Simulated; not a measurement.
System: La3Si4Ni4Bi.

```yaml
crystal:
  lattice:
    - [4.25925, -4.16445, -0.00183]
    - [4.25923, 4.16443, -0.00126]
    - [-2.13213, 2.08269, 6.80642]
  atoms:
    - { symbol: La, position: [0.99588, 0.50531, 0.00749] }
    - { symbol: La, position: [0.51029, 0.99306, 0.00737] }
    - { symbol: La, position: [0.50393, 0.24927, 0.50951] }
    - { symbol: Bi, position: [0.00189, 0.75044, 0.50414] }
    - { symbol: Ni, position: [0.91420, 0.24886, 0.32987] }
    - { symbol: Ni, position: [0.41107, 0.74931, 0.32284] }
    - { symbol: Ni, position: [0.39934, 0.51190, 0.81950] }
    - { symbol: Ni, position: [0.91896, 0.98688, 0.81933] }
    - { symbol: Si, position: [0.56615, 0.48125, 0.16093] }
    - { symbol: Si, position: [0.09377, 0.01722, 0.16059] }
    - { symbol: Si, position: [0.08441, 0.24956, 0.67059] }
    - { symbol: Si, position: [0.58050, 0.74918, 0.66167] }
```

Computed without spin polarisation.

Level of theory: DFT PBE, scalar-relativistic, plane waves, PAW.

Q: Predict the valence pseudo-density and electron localisation function between the atoms.

A: Si–Ni (2.31 Å): ρ is about 0.5 e/Å³ halfway; the ELF peaks at about 0.80 in the valence shell of Si, 0.9 Å from its nucleus, and is about 0.55 at the midpoint.
Ni–Bi (2.92 Å): ρ at the midpoint is about 0.23 e/Å³; the ELF is about 0.30 at the midpoint (no shared electron pair shows on this line).
La–Ni (3.03 Å): ρ at the midpoint is about 0.2 e/Å³; the ELF is about 0.15 at the midpoint: no shared electron pair shows on this line.

Q: Does the calculation give a band gap?

A: It has no gap at the Fermi level at this level of theory.

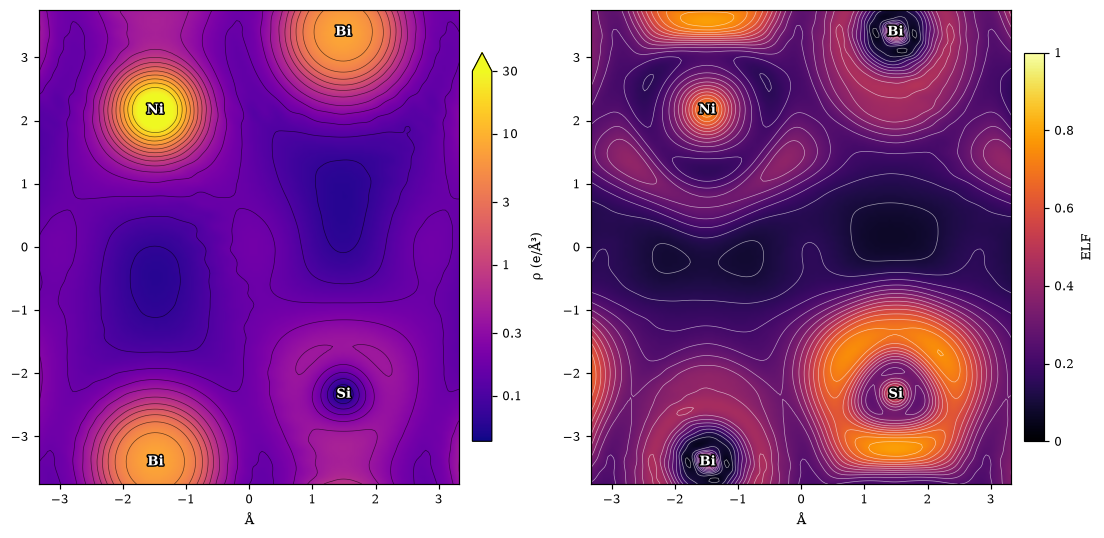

Computed valence pseudo-density and electron localisation function on the (010) plane of the calculation cell, in this order. 

The density is the valence pseudo-density of a PAW calculation; it isn't the true density close to the nuclei.

Run time: the PBE cell relaxation behind this (12 atoms in its input) took 77 s (wall time) on 8 threads of Arm Neoverse V2, with a peak memory of 1.6 GiB. The command was `dft run input.yaml --threads 8 --pin off --max-ram 14336MiB --backend cpu --events-out ev --progress --plain --runs-dir out`. The host was shared, so the time is rough. The program was a development build.
